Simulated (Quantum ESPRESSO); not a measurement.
# MnRh (Pm-3m) in Quantum ESPRESSO: single point with PBE

Aim: the single point of MnRh with PBE.

Everything below comes from runs of Quantum ESPRESSO 7.5. Logs are shortened: lines on timing, memory, paths and dates and some standing lists are left out, and cuts for length are marked.

## (1) The structure

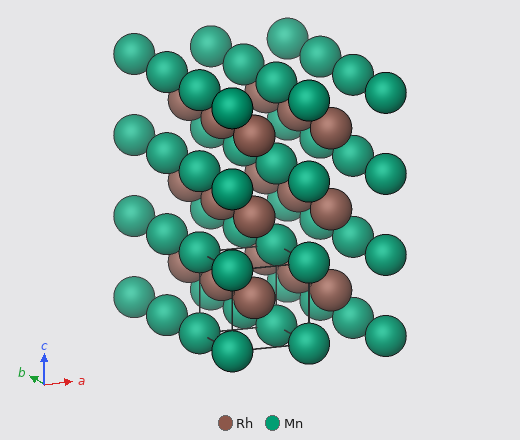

The structure, seen slightly off an axis (rhodium brown, manganese teal).

## (2) Single point, PBE, collinear spin, ferromagnetic start

Contents of pw.in:

```
&CONTROL
  calculation = 'scf'
  prefix = 'pwscf'
  outdir = './tmp'
  pseudo_dir = './pseudo'
  tprnfor = .true.
  tstress = .true.
  disk_io = 'nowf'
/
&SYSTEM
  ibrav = 0
  nat = 2
  ntyp = 2
  ecutwfc = 65
  ecutrho = 780
  nbnd = 27
  occupations = 'smearing'
  smearing = 'fd'
  degauss = 0.00367493
  nspin = 2
  starting_magnetization(1) = 0.1235
  starting_magnetization(2) = 0.3667
/
&ELECTRONS
  conv_thr = 4d-10
  electron_maxstep = 120
  mixing_beta = 0.3
/
ATOMIC_SPECIES
Rh   102.9055 Rh_ONCV_PBE-1.0.oncvpsp.upf
Mn    54.9380 mn_pbe_v1.5.uspp.F.UPF
CELL_PARAMETERS angstrom
   3.0440000000    0.0000000000    0.0000000000
   0.0000000000    3.0440000000    0.0000000000
   0.0000000000    0.0000000000    3.0440000000
ATOMIC_POSITIONS crystal
Rh     0.5000000000    0.5000000000    0.5000000000
Mn     0.0000000000    0.0000000000    0.0000000000
K_POINTS automatic
9 9 9 0 0 0
```

Potentials or basis: SSSP 1.3 efficiency PBE.

Command:

```
$ OMP_NUM_THREADS=1 pw.x -in pw.in > pw.out
```

pw.out:

```text
This program is part of the open-source Quantum ESPRESSO suite
     for quantum simulation of materials; please cite
         "P. Giannozzi et al., J. Phys.:Condens. Matter 21 395502 (2009);
         "P. Giannozzi et al., J. Phys.:Condens. Matter 29 465901 (2017);
         "P. Giannozzi et al., J. Chem. Phys. 152 154105 (2020);
     in publications or presentations arising from this work. More details at

     Message from routine setup:
     using ibrav=0 with symmetry is DISCOURAGED, use correct ibrav instead

     G-vector sticks info
     --------------------
     sticks:   dense  smooth     PW     G-vecs:    dense   smooth      PW
     Sum        2061     673    213                69983    13397    2301

     Using Slab Decomposition

     bravais-lattice index     =            0
     lattice parameter (alat)  =       5.7523  a.u.
     unit-cell volume          =     190.3402 (a.u.)^3
     number of atoms/cell      =            2
     number of atomic types    =            2
     number of electrons       =        32.00
     number of Kohn-Sham states=           27
     kinetic-energy cutoff     =      65.0000  Ry
     charge density cutoff     =     780.0000  Ry
     scf convergence threshold =      4.0E-10
     mixing beta               =       0.3000
     number of iterations used =            8  plain     mixing
     Exchange-correlation=  SLA  PW   PBX  PBC
                           (   1   4   3   4   0   0   0)

     celldm(1)=   5.752326  celldm(2)=   0.000000  celldm(3)=   0.000000
     celldm(4)=   0.000000  celldm(5)=   0.000000  celldm(6)=   0.000000

     crystal axes: (cart. coord. in units of alat)
               a(1) = (   1.000000   0.000000   0.000000 )
               a(2) = (   0.000000   1.000000   0.000000 )
               a(3) = (   0.000000   0.000000   1.000000 )

     reciprocal axes: (cart. coord. in units 2 pi/alat)
               b(1) = (  1.000000  0.000000  0.000000 )
               b(2) = (  0.000000  1.000000  0.000000 )
               b(3) = (  0.000000  0.000000  1.000000 )

     PseudoPot. # 1 for Rh read from file:
     Rh_ONCV_PBE-1.0.oncvpsp.upf
     Pseudo is Norm-conserving, Zval = 17.0
     Generated using ONCVPSP code by D. R. Hamann
     Using radial grid of 1442 points,  6 beta functions with:
                l(1) =   0
                l(2) =   0
                l(3) =   1
                l(4) =   1
                l(5) =   2
                l(6) =   2

     PseudoPot. # 2 for Mn read from file:
     mn_pbe_v1.5.uspp.F.UPF
     Pseudo is Ultrasoft + core correction, Zval = 15.0
     Generated by new atomic code, or converted to UPF format
     Using radial grid of  859 points,  6 beta functions with:
                l(1) =   0
                l(2) =   0
                l(3) =   1
                l(4) =   1
                l(5) =   2
                l(6) =   2
     Q(r) pseudized with  8 coefficients,  rinner =    0.950   0.950   0.950
                                                       0.950   0.950

     atomic species   valence    mass     pseudopotential
     Rh               17.00   102.90550     Rh( 1.00)
     Mn               15.00    54.93800     Mn( 1.00)

     Starting magnetic structure
     atomic species   magnetization
     Rh              0.123
     Mn              0.367

     48 Sym. Ops., with inversion, found

   Cartesian axes

     site n.     atom                  positions (alat units)
         1        Rh     tau(   1) = (   0.5000000   0.5000000   0.5000000  )
         2        Mn     tau(   2) = (   0.0000000   0.0000000   0.0000000  )

     number of k points=    35  Fermi-Dirac smearing, width (Ry)=  0.0037
                       cart. coord. in units 2pi/alat
        k(    1) = (   0.0000000   0.0000000   0.0000000), wk =   0.0013717
        k(    2) = (   0.0000000   0.0000000   0.1111111), wk =   0.0082305
        k(    3) = (   0.0000000   0.0000000   0.2222222), wk =   0.0082305
        k(    4) = (   0.0000000   0.0000000   0.3333333), wk =   0.0082305
        k(    5) = (   0.0000000   0.0000000   0.4444444), wk =   0.0082305
        k(    6) = (   0.0000000   0.1111111   0.1111111), wk =   0.0164609
[... 27 lines left out ...]
        k(   34) = (   0.3333333   0.4444444   0.4444444), wk =   0.0329218
        k(   35) = (   0.4444444   0.4444444   0.4444444), wk =   0.0109739

     Dense  grid:    69983 G-vectors     FFT dimensions: (  54,  54,  54)

     Smooth grid:    13397 G-vectors     FFT dimensions: (  30,  30,  30)

     Check: negative core charge=   -0.000014
     Generating pointlists ...
     new r_m :   0.3572 (alat units)  2.0549 (a.u.) for type    1
     new r_m :   0.3572 (alat units)  2.0549 (a.u.) for type    2

     Initial potential from superposition of free atoms

     starting charge      31.4995, renormalised to      32.0000
     Starting wfcs are   23 randomized atomic wfcs +    4 random wfcs

     Self-consistent Calculation

     iteration #  1     ecut=    65.00 Ry     beta= 0.30
     Davidson diagonalization with overlap
     ethr =  1.00E-02,  avg # of iterations =  4.5

     total energy              =    -427.81639664 Ry
     estimated scf accuracy    <       1.12208674 Ry

     total magnetization       =     4.02 Bohr mag/cell
     absolute magnetization    =     4.04 Bohr mag/cell

     iteration #  2     ecut=    65.00 Ry     beta= 0.30
     Davidson diagonalization with overlap
     ethr =  3.51E-03,  avg # of iterations =  1.9

     total energy              =    -427.77200978 Ry
     estimated scf accuracy    <       3.33978176 Ry

     total magnetization       =     3.99 Bohr mag/cell
     absolute magnetization    =     4.00 Bohr mag/cell

     iteration #  3     ecut=    65.00 Ry     beta= 0.30
     Davidson diagonalization with overlap
     ethr =  3.51E-03,  avg # of iterations =  1.0

     total energy              =    -428.14091258 Ry
     estimated scf accuracy    <       0.11803450 Ry

     total magnetization       =     4.34 Bohr mag/cell
     absolute magnetization    =     4.36 Bohr mag/cell
[... 94 lines left out ...]
     total magnetization       =     4.09 Bohr mag/cell
     absolute magnetization    =     4.17 Bohr mag/cell

     iteration # 12     ecut=    65.00 Ry     beta= 0.30
     Davidson diagonalization with overlap
     ethr =  1.10E-10,  avg # of iterations =  1.0

     negative rho (up, down):  0.000E+00 4.554E-05

     total energy              =    -428.16418278 Ry
     estimated scf accuracy    <          1.5E-09 Ry

     total magnetization       =     4.09 Bohr mag/cell
     absolute magnetization    =     4.17 Bohr mag/cell

     iteration # 13     ecut=    65.00 Ry     beta= 0.30
     Davidson diagonalization with overlap
     ethr =  4.81E-12,  avg # of iterations =  2.0

     negative rho (up, down):  0.000E+00 4.552E-05

     Magnetic moment per site  (integrated on atomic sphere of radius R)
     atom   1 (R=0.357)  charge= 15.0559  magn=  0.5237
     atom   2 (R=0.357)  charge= 13.4749  magn=  3.4865

     End of self-consistent calculation

 ------ SPIN UP ------------

          k = 0.0000 0.0000 0.0000 (  1743 PWs)   bands (ev):

   -62.2907 -59.7508 -30.9971 -30.9971 -30.9971 -27.6349 -27.6349 -27.6349
    10.9042  13.4699  13.4699  16.0674  16.0674  16.0674  17.5718  17.5718
    18.9578  18.9578  18.9578  27.3311  27.3311  27.3311  34.3794  34.3794
    36.5934  38.5987  38.5987

          k = 0.0000 0.0000 0.1111 (  1711 PWs)   bands (ev):

   -62.2902 -59.7502 -31.0015 -30.9959 -30.9959 -27.6486 -27.6350 -27.6350
    11.1415  13.5783  13.6095  16.0670  16.0670  16.1434  17.4371  17.6249
    18.6853  18.6853  18.8650  26.1487  27.8652  27.8652  34.1944  34.8179
    37.5555  38.3697  38.7744

          k = 0.0000 0.0000 0.2222 (  1691 PWs)   bands (ev):

   -62.2887 -59.7487 -31.0126 -30.9929 -30.9929 -27.6832 -27.6351 -27.6351
    11.8153  13.8944  13.9695  16.0866  16.0866  16.3631  17.0532  17.7745
    18.0563  18.0563  18.6025  23.8735  29.2664  29.2664  33.7453  34.9047
    37.9891  38.8905  38.8905

          k = 0.0000 0.0000 0.3333 (  1703 PWs)   bands (ev):

   -62.2871 -59.7469 -31.0253 -30.9895 -30.9895 -27.7224 -27.6353 -27.6353
    12.7912  14.3634  14.3880  16.1782  16.1782  16.4801  16.6992  17.3694
    17.3694  18.0117  18.2178  21.6320  31.1957  31.1957  33.2772  34.8403
    37.7331  37.8437  37.8437

          k = 0.0000 0.0000 0.4444 (  1678 PWs)   bands (ev):
[... 195 lines left out ...]
          k = 0.3333 0.3333 0.4444 (  1688 PWs)   bands (ev):

   -62.2810 -59.7350 -31.0328 -31.0223 -31.0178 -27.7264 -27.7070 -27.7012
    14.2768  14.7593  14.8032  15.4094  15.5974  15.9453  17.5220  17.5844
    17.9743  18.2730  22.2266  23.8310  27.4638  27.5214  29.2691  29.3584
    32.1606  34.3190  43.5246

          k = 0.3333 0.4444 0.4444 (  1683 PWs)   bands (ev):

   -62.2802 -59.7335 -31.0308 -31.0304 -31.0171 -27.7262 -27.7260 -27.7046
    14.3053  14.7509  14.7721  15.1951  15.9848  16.0155  17.5243  17.5290
    18.1245  18.3313  23.4605  24.5042  26.2435  27.1416  28.7609  30.2935
    30.4727  32.3364  45.0198

          k = 0.4444 0.4444 0.4444 (  1676 PWs)   bands (ev):

   -62.2795 -59.7319 -31.0278 -31.0267 -31.0267 -27.7279 -27.7279 -27.7265
    14.6078  14.7571  14.7571  15.6387  15.6387  15.6777  17.5151  17.5151
    18.3370  18.3370  24.9184  26.3372  26.3372  26.6216  28.6254  28.6254
    28.7124  30.3320  47.7190

 ------ SPIN DOWN ----------

          k = 0.0000 0.0000 0.0000 (  1743 PWs)   bands (ev):

   -59.4543 -58.2803 -27.3272 -27.3272 -27.3272 -26.9531 -26.9531 -26.9531
    11.3075  14.5679  14.5679  17.2788  17.2788  17.2788  20.4023  20.4023
    21.3282  21.3282  21.3282  27.8515  27.8515  27.8515  35.5409  35.5409
    37.7635  38.6657  38.6657

          k = 0.0000 0.0000 0.1111 (  1711 PWs)   bands (ev):

   -59.4530 -58.2803 -27.3281 -27.3166 -27.3166 -26.9717 -26.9625 -26.9625
    11.5459  14.6694  14.7070  17.2218  17.2218  17.3423  20.2473  20.4543
    21.0454  21.0454  21.2417  26.8016  28.4493  28.4493  35.3676  35.8787
    38.4607  38.6797  38.8797

          k = 0.0000 0.0000 0.2222 (  1691 PWs)   bands (ev):

   -59.4497 -58.2805 -27.3284 -27.2866 -27.2866 -27.0207 -26.9894 -26.9894
    12.2220  14.9540  15.0628  17.0783  17.0783  17.5166  19.8264  20.4620
    20.4620  20.5730  21.0095  24.7478  29.9616  29.9616  34.9492  35.8374
    38.1298  39.1884  39.1884

          k = 0.0000 0.0000 0.3333 (  1703 PWs)   bands (ev):

   -59.4459 -58.2807 -27.3239 -27.2437 -27.2437 -27.0811 -27.0288 -27.0288
    13.1976  15.3478  15.4413  16.9169  16.9169  17.7464  19.2763  19.9391
    19.9391  20.6245  20.7139  22.8625  31.9747  31.9747  34.5229  35.6103
    37.9151  38.5169  38.5169

          k = 0.0000 0.0000 0.4444 (  1678 PWs)   bands (ev):
[... 195 lines left out ...]
          k = 0.3333 0.3333 0.4444 (  1688 PWs)   bands (ev):

   -59.4325 -58.2750 -27.3790 -27.3592 -27.2785 -27.1013 -27.0368 -27.0200
    14.7945  15.3092  15.4972  16.8277  16.9722  17.9695  19.5686  19.7566
    20.9823  21.2512  23.7413  25.0498  28.4067  28.6185  29.9968  30.1988
    32.9213  34.7217  43.8444

          k = 0.3333 0.4444 0.4444 (  1683 PWs)   bands (ev):

   -59.4309 -58.2742 -27.3646 -27.3553 -27.2728 -27.1084 -27.0587 -27.0449
    14.7670  15.2767  15.2920  16.8088  17.9420  17.9916  19.3535  19.6032
    21.1441  21.3455  24.7683  25.6150  27.3583  28.2740  29.5797  31.0263
    31.1787  32.7769  45.3073

          k = 0.4444 0.4444 0.4444 (  1676 PWs)   bands (ev):

   -59.4294 -58.2733 -27.3233 -27.3004 -27.3004 -27.1115 -27.1115 -27.0882
    14.9885  15.0942  15.0942  17.7979  17.7979  17.8446  19.3168  19.3168
    21.3562  21.3562  26.0947  27.3835  27.3835  28.0054  29.2051  29.4146
    29.4146  30.8668  47.9664

     the Fermi energy is    18.6859 ev

!    total energy              =    -428.16418278 Ry
     estimated scf accuracy    <          2.5E-10 Ry
     smearing contrib. (-TS)   =      -0.00114409 Ry
     internal energy E=F+TS    =    -428.16303869 Ry

     The total energy is F=E-TS. E is the sum of the following terms:
     one-electron contribution =    -145.88123107 Ry
     hartree contribution      =      90.97026697 Ry
     xc contribution           =     -48.62545500 Ry
     ewald contribution        =    -324.62661960 Ry

     total magnetization       =     4.09 Bohr mag/cell
     absolute magnetization    =     4.17 Bohr mag/cell

     convergence has been achieved in  13 iterations

     negative rho (up, down):  0.000E+00 4.552E-05

     Forces acting on atoms (cartesian axes, Ry/au):

     atom    1 type  1   force =     0.00000000    0.00000000    0.00000000
     atom    2 type  2   force =     0.00000000    0.00000000    0.00000000

     Total force =     0.000000     Total SCF correction =     0.000000

     Computing stress (Cartesian axis) and pressure

     negative rho (up, down):  0.000E+00 4.552E-05
          total   stress  (Ry/bohr**3)                   (kbar)     P=      -22.83
  -0.00015517   0.00000000   0.00000000          -22.83        0.00        0.00
   0.00000000  -0.00015517   0.00000000            0.00      -22.83        0.00
   0.00000000   0.00000000  -0.00015517            0.00        0.00      -22.83

=------------------------------------------------------------------------------=
   JOB DONE.
=------------------------------------------------------------------------------=
```

It took 53 s on 1 thread of Arm Neoverse V2, shared host; peak memory 0.34 GiB.

Results:

- Free energy: -5825.4705 eV
- Pressure: -2.3 GPa
- Band gap on the k mesh: none (metal or under the smearing width)
- Net moment: 4.09 μB per cell
- Absolute moment: 4.17 μB per cell
- Site moments: Rh +0.52; Mn +3.49 μB
- Valence electrons inside the program's atomic spheres: Rh 15.06; Mn 13.47
